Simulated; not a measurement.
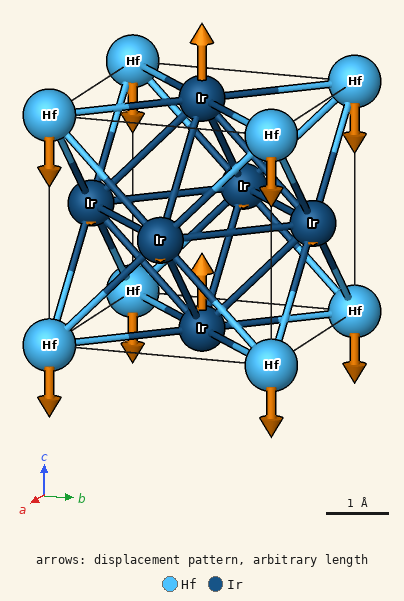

Phonons of a crystal of HfIr3 at 0.98 times its rest volume, at the zone centre. The optical levels lie at 143 (×3), 151 (×3), 192 (×3) cm⁻¹. One mode is drawn. Displacements are drawn as orange arrows; their common scale and sign are arbitrary. A ball-and-stick model of the cell of the calculation, seen slightly off an axis.

Computed with an electronic-structure code, DFT LDA, scalar-relativistic, plane waves, PAW. Settings: plane-wave cutoff 420 eV; k-point mesh 12 × 12 × 12; occupations fermi dirac; smearing width 0.15 eV; no spin polarisation.

The frequencies depend somewhat on the k-mesh and the smearing.

**Which of these frequencies is the drawn mode's?**

The level at 143 cm⁻¹. This is the T₁u mode (triply degenerate; one member of the set is drawn), the lowest optical level, infrared-active by symmetry. All motion is along c; the kinetic energy is shared as Ir 57 %, Hf 43 %. In this calculation the crystal has no gap, so free carriers would screen its infrared response.

Run time: a run of the LDA phonon calculation behind this needed 14 min (wall time) on one thread of Arm Neoverse V1, with a peak memory of 2.1 GiB. The host was shared, so the time is rough. The program was a development build.
